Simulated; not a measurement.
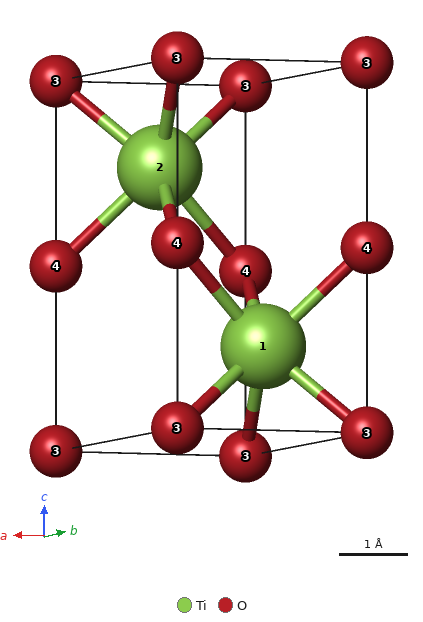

*The input geometry (ball-and-stick view of the cell of the calculation, seen at an oblique angle; atoms are numbered from 1 in the order of the input). An atom can appear more than once, as a periodic image.*

Near neighbours in the periodic cell (some may lie outside the picture): Ti has 6 O at 2.16 Å and 6 Ti at 2.85 Å; O has 6 Ti at 2.16 Å.

# TiO: single-point calculation

TiO (P6₃/mmc, 4 atoms in the cell), computed with DFT r2SCAN, scalar-relativistic, plane waves, PAW, no spin polarisation.

The structure derives from a Materials Project entry. It belongs to a series of runs on one base structure; here: kmesh: [30, 30, 12] Gamma-centred. Figures and captions count atoms from 1; the log counts them from 0 in places.

**Log**
```
Engine: dft, x86_64-unknown-linux-gnu
Pseudopotentials: kind: paw
Pseudopotential: Ti, paw, valence charge 12, recommended cutoff 500 eV (meta_gga), Ti.paw
Pseudopotential: O, paw, valence charge 6, recommended cutoff 500 eV (meta_gga), O.paw
Functional definition: r2SCAN
  parameter k0 = 0.174
  parameter k1 = 0.065
  parameter a1 = 4.9479
  exchange = r2scan_x(k0 = k0, k1 = k1, a1 = a1)
  correlation = r2scan_c
Crystal: 4 atoms, lattice volume = 39.208 Å³
Basis set: ecut = 500 eV, 1005 PW (Γ), exchange–correlation on 96×96×180 points (64 copies of the dense FFT grid, shifted against one another)
Bands: 22, of which v1, the nominal top of the filled ones, is band 18 counted from 1 (17 counted from 0)
Symmetry: 24 space group operations
Space group: P63/mmc (ITA 194), of the structure as read, at distance tolerance 3.4e-5 Å
k-points: 637 of 10800
Non-local potential: Ti, projectors of the file, l = 0: 3, l = 1: 2, l = 2: 3, l = 3: 1
Non-local potential: O, projectors of the file, l = 0: 2, l = 1: 2, l = 2: 1
PAW form: soft (Blöchl's): semilocal exchange-correlation on the pseudo side does not see the compensation charge
PAW frozen core: Ti, regenerated for the run's functional (the file was generated under x = pbe(κ = 0.804, μ = 0.2195149727645171), c = pbe(β = 0.06672455060314922))
PAW frozen core: O, regenerated for the run's functional (the file was generated under x = pbe(κ = 0.804, μ = 0.2195149727645171), c = pbe(β = 0.06672455060314922))
PAW one-centre angular grid: Ti, 590 points (default); XC on 160 Gauss nodes
PAW one-centre angular grid: O, 302 points (default); XC on 160 Gauss nodes
Initial density: superposition of atomic densities (neutral atoms: chi_scale 0, normalization atom), corrected by the library's trained network
Initial wavefunctions: pseudopotential atomic-orbital guess
Functional: x = r2scan, c = r2scan; τ floored in thin density (d = 2e-4 eV/Å³)
SCF iter   1: F=—  HF=-6151.233332 eV  |F-HF|=—  |Δ(HF+E_count)|=         —  Δρ=2.38e-2  dr2=1.66e-1  dr2_τ=1.96e-1  ethr=1.77e-3  ⟨swp⟩=4.7  Hψ=60199  notcnv=0
preconditioner: auto → Kerker (q_TF=auto, 2.690 Å⁻¹)  [metal: Δε(μ)=0.004 eV  Ē_g=10.939 eV  σ=0.100 eV  W_gap=0.02  n_scr=10 (ndim 8)  ℏωp=26.5 eV  f_vac=0.000  D(μ)=0.34/eV (n_scr^D=2)]
SCF iter   2: F=—  HF=-6151.480172 eV  |F-HF|=—  |Δ(HF+E_count)|=   2.47e-1  Δρ=1.10e-2  dr2=2.08e-2  dr2_τ=3.20e-3  ethr=4.60e-4  ⟨swp⟩=2.0  Hψ=28072  notcnv=0
SCF iter   3: F=—  HF=-6151.487147 eV  |F-HF|=—  |Δ(HF+E_count)|=   6.98e-3  Δρ=4.60e-3  dr2=2.95e-3  dr2_τ=3.99e-4  ethr=5.77e-5  ⟨swp⟩=2.2  Hψ=18822  notcnv=0
SCF iter   4: F=—  HF=-6151.489600 eV  |F-HF|=—  |Δ(HF+E_count)|=   2.45e-3  Δρ=1.16e-3  dr2=4.04e-4  dr2_τ=3.73e-5  ethr=8.20e-6  ⟨swp⟩=2.0  Hψ=19291  notcnv=0
SCF iter   5: F=—  HF=-6151.489643 eV  |F-HF|=—  |Δ(HF+E_count)|=   4.28e-5  Δρ=2.82e-4  dr2=2.47e-5  dr2_τ=3.46e-6  ethr=1.12e-6  ⟨swp⟩=2.0  Hψ=20384  notcnv=0
SCF iter   6: F=—  HF=-6151.489653 eV  |F-HF|=—  |Δ(HF+E_count)|=   9.91e-6  Δρ=1.11e-4  dr2=4.77e-6  dr2_τ=1.75e-7  ethr=6.86e-8  ⟨swp⟩=2.0  Hψ=19204  notcnv=0
SCF iter   7: F=—  HF=-6151.489652 eV  |F-HF|=—  |Δ(HF+E_count)|=   3.33e-7  Δρ=1.99e-5  dr2=1.66e-7  dr2_τ=4.39e-9  ethr=1.32e-8  ⟨swp⟩=2.0  Hψ=19076  notcnv=0
SCF iter   8: F=-6151.489652 eV  HF=-6151.489652 eV  |F-HF|=7.06e-9  |Δ(HF+E_count)|=   2.28e-8  Δρ=5.84e-6  dr2=1.52e-8  dr2_τ=6.80e-10  ethr=2.78e-10  ⟨swp⟩=7.7  Hψ=78203  notcnv=0
the search or the solves at the SCF's close seem to have found levels that the self-consistency loop had missed (the run counts 4). By its estimate they hold under 1e-12 electrons; where the run keeps them, the occupations were computed again with them
SCF 1 converged in 8 iterations: F = -6151.489652 eV  dr2 = 1.52e-8
  greatest PAW one-centre occupation: 1.003 electrons in one spin orbital (limit 2), on the Ti atom at site 1 (counted from 0), in its partial waves of l = 1
SCF converged after 8 iterations
Free energy (F): -6151.489652 eV
Harris-Foulkes:  -6151.489652 eV  (|F-HF|=7.06e-9)
Internal energy: -6151.488132 eV  (E = F + TS)
E sigma→0 (E₀):  -6151.488892 eV
Entropy (-TS):   -0.001520 eV (-0.380 meV/atom)
Fermi energy:    16.909326 eV
--- Per-component energies (eV) ---
  E_band       = -237.452772
  E_kinetic    = 905.607946
  E_local      = -1813.573919  (includes V_loc(G=0)·N_el)
  E_nonlocal   = 110.607349
  E_hartree    = 722.503085
  E_xc         = -336.096558
  E_vxc        = -481.085367  (∫ρ·V_xc dr)
  E_paw        = -2434.551068  (= ΣΔE_a)
  E_vpaw       = -435.490056  (= ΣTr[D̂ρ^β])
  E_aug_tail   = 0.002231  (compensation charges beyond the density's cutoff)
  E_vtau       = 31.472454  (kinetic-family band-sum trace: ∫τ·v_τ [+ j·A + Jᵃ·Aᵃ] dr)
  E_ewald      = -3305.416402
  E_core_change = -0.570796  (= ΣΔE_core)
  E_smearing   = -0.001520  (= −TS)
  E_closure    = -0.000000  (closes the sum)
  Σ components = -6151.489652   (vs F -6151.489652, Δ=0.00e0)
--- Forces (eV/Å), atoms counted from 1 ---
  atom   1  Ti    -0.00000000    -0.00000000     0.00000000
  atom   2  Ti     0.00000000     0.00000000     0.00000000
  atom   3  O     -0.00000000     0.00000000     0.00000000
  atom   4  O      0.00000000     0.00000000     0.00000000
  max |Σ_I F_I| component: 1.31e-31 eV/Å
--- Stress (GPa, compression-positive) ---
       -5.744582       0.000000       0.000000
        0.000000      -5.744582       0.000000
        0.000000       0.000000      -4.502448
  P = ⅓ Tr σ = -5.3305 GPa (-53.305 kbar)
--- Band table (eV; the first three rows and the last of 637) ---
  k-point 0: bands = ["-43.2904", "-43.2483", "-18.9519", "-18.4749", "-18.1145", "-18.1145", "-18.1023", "-18.1023", "-6.2543", "-4.9916", "7.1997", "10.7962", "10.7962", "11.2724", "11.2724", "11.3042", "14.8220", "16.8224", "16.8224", "16.8908", "18.0859", "18.0859"]
  k-point 1: bands = ["-43.2897", "-43.2490", "-18.9441", "-18.4835", "-18.1142", "-18.1142", "-18.1025", "-18.1025", "-6.2341", "-5.0149", "7.2516", "10.8020", "10.8020", "11.1807", "11.2613", "11.2613", "14.9122", "16.8535", "16.8535", "16.8751", "18.0983", "18.0983"]
  k-point 2: bands = ["-43.2876", "-43.2511", "-18.9214", "-18.5085", "-18.1136", "-18.1136", "-18.1031", "-18.1031", "-6.1748", "-5.0828", "7.4049", "10.8194", "10.8194", "10.8517", "11.2296", "11.2296", "15.1426", "16.8271", "16.9440", "16.9440", "18.1229", "18.1229"]
  k-point 636: bands = ["-43.1428", "-43.1428", "-18.6471", "-18.6471", "-18.6239", "-18.6239", "-18.4444", "-18.4444", "-4.9919", "-4.9919", "8.3056", "8.3056", "9.4427", "9.4427", "9.6777", "9.6777", "16.4867", "16.4867", "18.4381", "18.4381", "19.0478", "19.0478"]
```

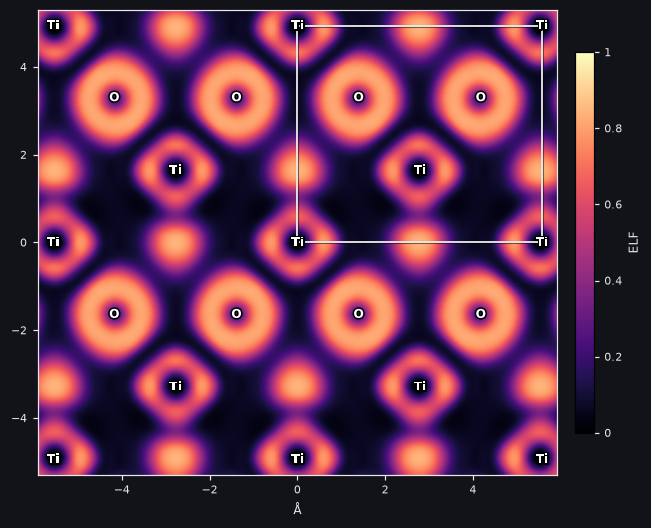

*ELF on the (110) plane of the conventional cell.*

Atoms in the plane: Ti and O. Ti–O (2.16 Å): the ELF is about 0.10 at the midpoint; a polar contact without a shared pair, in a metal. The strong features right at Ti lie inside the PAW spheres (semicore, d or f shells) and say nothing about bonding. The fields are those of the smooth PAW valence density.

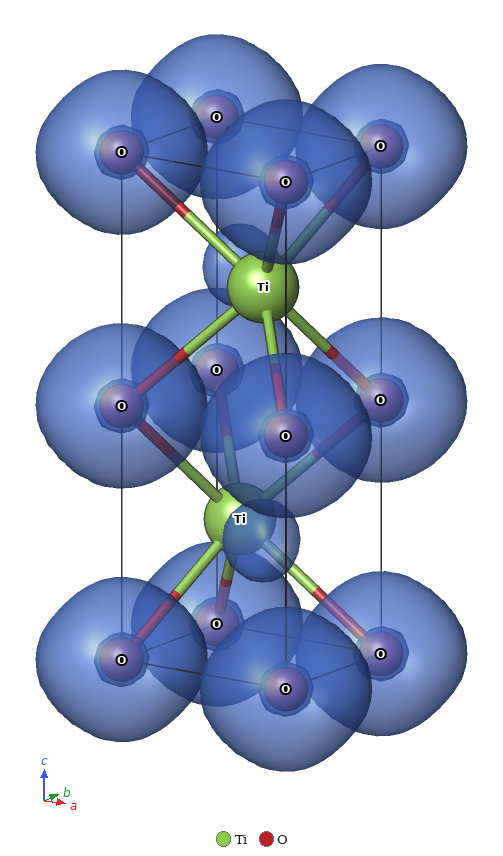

*Isosurface of the ELF at 0.6 (blue), seen slightly off an axis. Only the valence region is drawn (cores and ρ < 0.01 e/Å³ removed). Sticks mark near contacts. The outline is the cell set on symmetry axes.*

Profiles from the grid: Ti–O (2.16 Å): the ELF is about 0.10 at the midpoint; no shared pair; the contact is polar. Ti–Ti (2.85 Å): the ELF is about 0.25 at the midpoint; no shared electron pair.

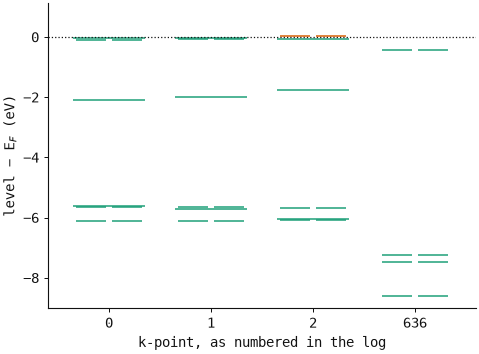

*Kohn–Sham levels near the Fermi level (dotted) at the few k-points that the log prints; levels within 0.02 eV of each other stand side by side.*

The system is metallic on the full mesh.

The run was set up as follows.

**The input**
```yaml
crystal:
  lattice:
    - [2.8516080131, 0.0, 0.0]
    - [-1.4258040066, 2.469564981, 0.0]
    - [0.0, 0.0, 5.567503]
  atoms:
    - { symbol: Ti, position: [0.3333333333, 0.6666666667, 0.25] }
    - { symbol: Ti, position: [0.6666666667, 0.3333333333, 0.75] }
    - { symbol: O, position: [0.0, 0.0, 0.0] }
    - { symbol: O, position: [0.0, 0.0, 0.5] }
basis:
  ecutwfc: 500
kpoints:
  mp_grid: { grid: [30, 30, 12] }
hamiltonian:
  xc: r2scan
scf:
  occupations: { method: gaussian, width: 0.1 }
output:
  forces: true
  stress: true
  eigenvalues: true
  write_density: true
  write_potential: true
  elf: true
  volumetric_format: npy
```

Launched with:
```bash
dft run input.yaml --threads 1 --pin off --max-ram 2560MiB --backend cpu --events-out ev --progress --plain --runs-dir out
```

**Key numbers**

- outcome: converged
- space group (tolerance 0.01 Å): P6₃/mmc (194)
- electrons treated: 36
- free energy: −6151.4897 eV
- Fermi energy: 16.909 eV
- gap on the k-point mesh: none (metallic)
- pressure: −5.33 GPa
- largest force (length of the vector): under 0.001 eV/Å
- hardware: 1 thread of Intel Xeon @ 2.50GHz (Skylake/Cascade Lake), 189 GiB of memory available, shared host
- wall time: 2.6 min
- peak memory: 0.88 GiB

**Remarks**

The cell is under a tension of 5.3 GPa at this level, so it is not at its volume of zero pressure.
